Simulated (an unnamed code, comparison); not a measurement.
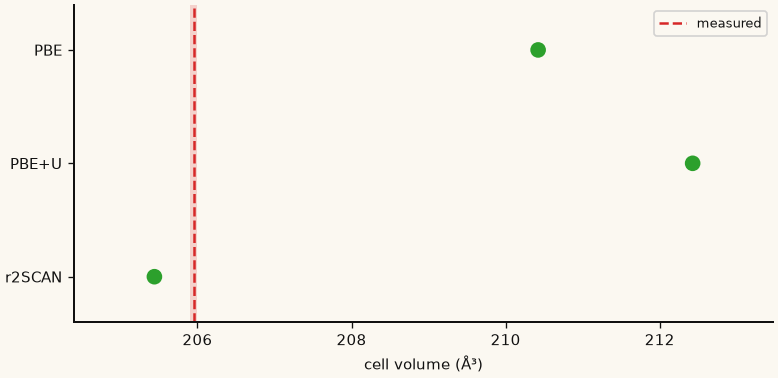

Plotted: volume of the conventional cell by several levels of theory beside the measured value for CoTa₂O₆ (trirutile), space group P4_2/mnm (No. 136).

Calculation (unnamed code): density functional and related methods for the ideal system with static nuclei, beside a published experiment.

```
                setting  value
measurement temperature  300 K
```

The measurement: powder XRD Rietveld refinement; solid-state synthesised powder.

Settings: PBE: 420 eV, k mesh 6×6×4, own relaxed cell; PBE+U: 420 eV, k mesh 4×4×2, own relaxed cell; r2SCAN: 500 eV, k mesh 6×6×4, own relaxed cell.

Levels marked +U use U_eff: Co 3.3 eV.

What is the measured value?

The measured value is 205.95 ± 0.05 Å³.

Which level comes nearest, and how far is each from the measurement?

Nearest: r2SCAN. From nearest to farthest: r2SCAN 205.4 (−0.2 %); PBE 210.4 (+2.2 %); PBE+U 212.4 (+3.1 %) (values in Å³).

Note: about the measurement and the calculation: same conventional cell with Z = 2; measured at 300 K, computed static.

Notes kept with the whole set of runs made for this paper; some concern runs or levels that aren't shown here:
- Several PBE runs start on purpose from the saved state of the run before and warn of a different spin seed; their moments stay within 0.005 μB of the ground state's.
- Several PBE+U runs start on purpose from the saved state of the run before and warn of a different spin seed; their moments stay within 0.005 μB of the ground state's.
- Several r2SCAN runs start on purpose from the saved state of the run before and warn of a different spin seed; their moments stay within 0.005 μB of the ground state's.
- Under +U the open shells can settle in a state that is not the lowest; the run searched for lower states on a coarse mesh only.

The computed values:

```csv
source,cell volume (Å³)
PBE,210.4
PBE+U,212.4
r2SCAN,205.4
measured,205.9
```

Timing: 8 of the runs behind this (unnamed code; inputs of 18 atoms) took 5.7 s to 3.7 min of wall time each (median 1.7 min), on 4 to 8 threads of various Arm Neoverse and Intel Xeon processors. For example: PBE+U fixed-volume relaxation (2 runs), 5.7 to 12 s each on 8 threads; r2SCAN fixed-volume relaxation, 1.9 min on 8 threads; PBE cell relaxation (2 runs), 2.8 to 3.7 min each on 4 threads. The times give a sense of scale, and aren't a controlled comparison. The hosts were shared, and the unnamed code was a development build.
